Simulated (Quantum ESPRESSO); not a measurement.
**Energy of GaP along an even scaling of the cell**

System: GaP (2 atoms in the cell).
Method: Kohn-Sham DFT of a periodic cell, vdW-DF3-opt1, PseudoDojo 0.4.1 SR PBE standard, no spin polarisation (Quantum ESPRESSO 7.5).

The 7 runs differ only in the geometry, by an even scaling of the cell at fixed fractional positions. The structure derives from an entry of the Crystallography Open Database.

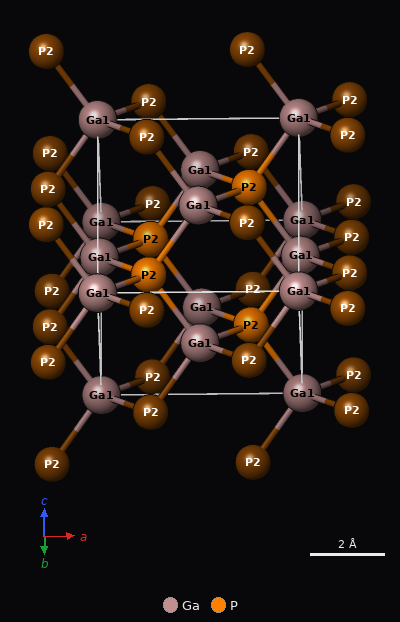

Figure 1. The structure of run 4 (ball-and-stick view of the cell 4 times as large as that of the calculation, set on its symmetry axes, seen at an oblique angle; neighbours outside the cell are drawn fainter; atoms are numbered from 1 in the order of the input).

## The input of run 4
```
&CONTROL
  calculation = 'scf'
  prefix = 'pwscf'
  outdir = './tmp'
  pseudo_dir = './pseudo'
  tprnfor = .true.
  tstress = .true.
  disk_io = 'low'
/
&SYSTEM
  ibrav = 0
  nat = 2
  ntyp = 2
  ecutwfc = 80
  nbnd = 15
  input_dft = 'vdw-df3-opt1'
  occupations = 'smearing'
  smearing = 'fd'
  degauss = 0.00367493
/
&ELECTRONS
  conv_thr = 4d-10
  electron_maxstep = 120
  mixing_beta = 0.5
/
ATOMIC_SPECIES
Ga    69.7230 Ga.upf
P     30.9738 P.upf
CELL_PARAMETERS bohr
   0.0000000000    5.1499761211    5.1499761211
   5.1499761211    0.0000000000    5.1499761211
   5.1499761211    5.1499761211    0.0000000000
ATOMIC_POSITIONS bohr
Ga     0.0000000000    0.0000000000    0.0000000000
P      7.7249641817    7.7249641817    7.7249641817
K_POINTS automatic
8 8 8 0 0 0
```

## File bands.in of run 4
```
&CONTROL
  calculation = 'bands'
  prefix = 'pwscf'
  outdir = './tmp'
  pseudo_dir = './pseudo'
  disk_io = 'low'
  verbosity = 'high'
/
&SYSTEM
  ibrav = 0
  nat = 2
  ntyp = 2
  ecutwfc = 80
  nbnd = 15
  input_dft = 'vdw-df3-opt1'
  occupations = 'smearing'
  smearing = 'fd'
  degauss = 0.00367493
/
&ELECTRONS
  conv_thr = 1d-08
  electron_maxstep = 120
  mixing_beta = 0.5
  diago_full_acc = .true.
/
ATOMIC_SPECIES
Ga    69.7230 Ga.upf
P     30.9738 P.upf
CELL_PARAMETERS bohr
   0.0000000000    5.1499761211    5.1499761211
   5.1499761211    0.0000000000    5.1499761211
   5.1499761211    5.1499761211    0.0000000000
ATOMIC_POSITIONS bohr
Ga     0.0000000000    0.0000000000    0.0000000000
P      7.7249641817    7.7249641817    7.7249641817
K_POINTS crystal
60
 0.0000000000  0.0000000000  0.0000000000 1
 0.0625000000  0.0000000000  0.0625000000 1
 0.1250000000  0.0000000000  0.1250000000 1
 0.1875000000  0.0000000000  0.1875000000 1
 0.2500000000  0.0000000000  0.2500000000 1
 0.3125000000  0.0000000000  0.3125000000 1
 0.3750000000  0.0000000000  0.3750000000 1
 0.4375000000  0.0000000000  0.4375000000 1
 0.5000000000  0.0000000000  0.5000000000 1
 0.5000000000  0.0625000000  0.5625000000 1
 0.5000000000  0.1250000000  0.6250000000 1
 0.5000000000  0.1875000000  0.6875000000 1
 0.5000000000  0.2500000000  0.7500000000 1
 0.4375000000  0.3125000000  0.7500000000 1
 0.3750000000  0.3750000000  0.7500000000 1
 0.3375000000  0.3375000000  0.6750000000 1
 0.3000000000  0.3000000000  0.6000000000 1
 0.2625000000  0.2625000000  0.5250000000 1
 0.2250000000  0.2250000000  0.4500000000 1
 0.1875000000  0.1875000000  0.3750000000 1
 0.1500000000  0.1500000000  0.3000000000 1
 0.1125000000  0.1125000000  0.2250000000 1
 0.0750000000  0.0750000000  0.1500000000 1
 0.0375000000  0.0375000000  0.0750000000 1
 0.0000000000  0.0000000000  0.0000000000 1
 0.0625000000  0.0625000000  0.0625000000 1
 0.1250000000  0.1250000000  0.1250000000 1
 0.1875000000  0.1875000000  0.1875000000 1
 0.2500000000  0.2500000000  0.2500000000 1
 0.3125000000  0.3125000000  0.3125000000 1
 0.3750000000  0.3750000000  0.3750000000 1
 0.4375000000  0.4375000000  0.4375000000 1
 0.5000000000  0.5000000000  0.5000000000 1
 0.5250000000  0.4500000000  0.5250000000 1
 0.5500000000  0.4000000000  0.5500000000 1
 0.5750000000  0.3500000000  0.5750000000 1
 0.6000000000  0.3000000000  0.6000000000 1
 0.6250000000  0.2500000000  0.6250000000 1
 0.5833333333  0.2500000000  0.6666666667 1
 0.5416666667  0.2500000000  0.7083333333 1
 0.5000000000  0.2500000000  0.7500000000 1
 0.5000000000  0.2857142857  0.7142857143 1
 0.5000000000  0.3214285714  0.6785714286 1
 0.5000000000  0.3571428571  0.6428571429 1
 0.5000000000  0.3928571429  0.6071428571 1
 0.5000000000  0.4285714286  0.5714285714 1
 0.5000000000  0.4642857143  0.5357142857 1
 0.5000000000  0.5000000000  0.5000000000 1
 0.4821428571  0.4821428571  0.5357142857 1
 0.4642857143  0.4642857143  0.5714285714 1
 0.4464285714  0.4464285714  0.6071428571 1
 0.4285714286  0.4285714286  0.6428571429 1
 0.4107142857  0.4107142857  0.6785714286 1
 0.3928571429  0.3928571429  0.7142857143 1
 0.3750000000  0.3750000000  0.7500000000 1
 0.6250000000  0.2500000000  0.6250000000 1
 0.5937500000  0.1875000000  0.5937500000 1
 0.5625000000  0.1250000000  0.5625000000 1
 0.5312500000  0.0625000000  0.5312500000 1
 0.5000000000  0.0000000000  0.5000000000 1
```

Command:
```bash
OMP_NUM_THREADS=1 pw.x -in pw.in > pw.out
OMP_NUM_THREADS=1 pw.x -in bands.in > bands.out
```

Lattice vectors (Å) and fractional positions of run 4:
```
   0.000000    2.725250    2.725250
   2.725250    0.000000    2.725250
   2.725250    2.725250    0.000000
Ga  0.000000  0.000000  0.000000
P   0.750000  0.750000  0.750000
```

Run 6 has the same physical settings and fractional positions; its lattice vectors (Å) are:
```
   0.000000    2.761113    2.761113
   2.761113    0.000000    2.761113
   2.761113    2.761113    0.000000
```

## Results, with one run withheld

```csv
run,volume per atom (Å³),"free energy per atom, from the lowest run given (meV)",pressure (GPa),gap on the mesh (eV)
1,19.026,22.15,5.97,1.45
2,19.431,9.73,3.80,1.49
3,19.836,2.53,1.85,1.52
4,20.240,0.00,0.10,1.53
5,20.645,1.66,−1.47,1.47
6,21.050,?,?,?
7,21.455,15.84,−4.13,1.16
```

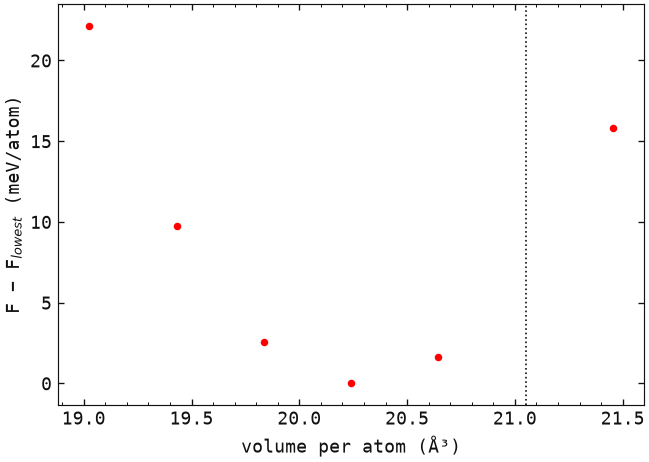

Figure 2. Free energy per atom of the runs given; the dotted line marks run 6.

Estimate the energy of run 6 from the others.

A cubic polynomial in V^(−2/3) (the Birch–Murnaghan form), fitted to the 6 runs given, misses them by under 0.01 meV per atom. With x = V^(−2/3) − 0.13536 Å⁻², it reads F = 0.47943 + 1128.8 x + 6.4928e+05 x² + 1.1734e+06 x³ (meV per atom). At run 6 it gives 7.07 meV per atom, and the run itself gives 7.08. The slope of the fit gives a pressure −dF/dV of −2.83 GPa there, and the run prints −2.87 GPa. The fit has its minimum at 20.275 Å³ per atom, where V d²F/dV² gives 82.1 GPa: the bulk modulus at this level, since symmetry fixes the shape and the positions. The gap on the mesh lies between 1.16 eV (run 7) and 1.53 eV (run 4); run 6 has 1.32 eV. These are gaps of this functional on this mesh, which can miss the band edges; they aren't the measured gap.

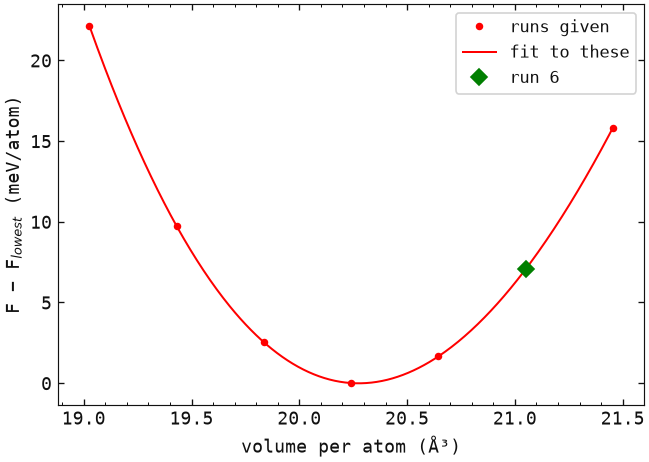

Figure 3. The fit and the withheld run.

## Some lines of the output (run 6)
```
[...]
     unit-cell volume          =     284.1051 (a.u.)^3
     number of k points=    29  Fermi-Dirac smearing, width (Ry)=  0.0037
     total energy              =    -166.66112922 Ry
     total energy              =    -166.67208143 Ry
     total energy              =    -166.67243179 Ry
     total energy              =    -166.67248705 Ry
     total energy              =    -166.67249066 Ry
     total energy              =    -166.67249084 Ry
     total energy              =    -166.67249087 Ry
     the Fermi energy is     7.6863 ev
!    total energy              =    -166.67249087 Ry
     The total energy is F=E-TS. E is the sum of the following terms:
     Computing stress (Cartesian axis) and pressure
          total   stress  (Ry/bohr**3)                   (kbar)     P=      -28.72
```

Notes: Also noted for this run: potentials made for another functional. Points of doubt noted for this run: potentials made for another functional.

Wall time of the runs with 2 atoms in the input: vdW-DF3-opt1 single point (6 runs), 88 to 89 s each; vdW-DF3-opt1 band structure, 3.1 min. They ran on one thread of Arm Neoverse V1. The times give a sense of scale, and aren't a controlled comparison. The hosts were shared with other jobs, which can slow a run.
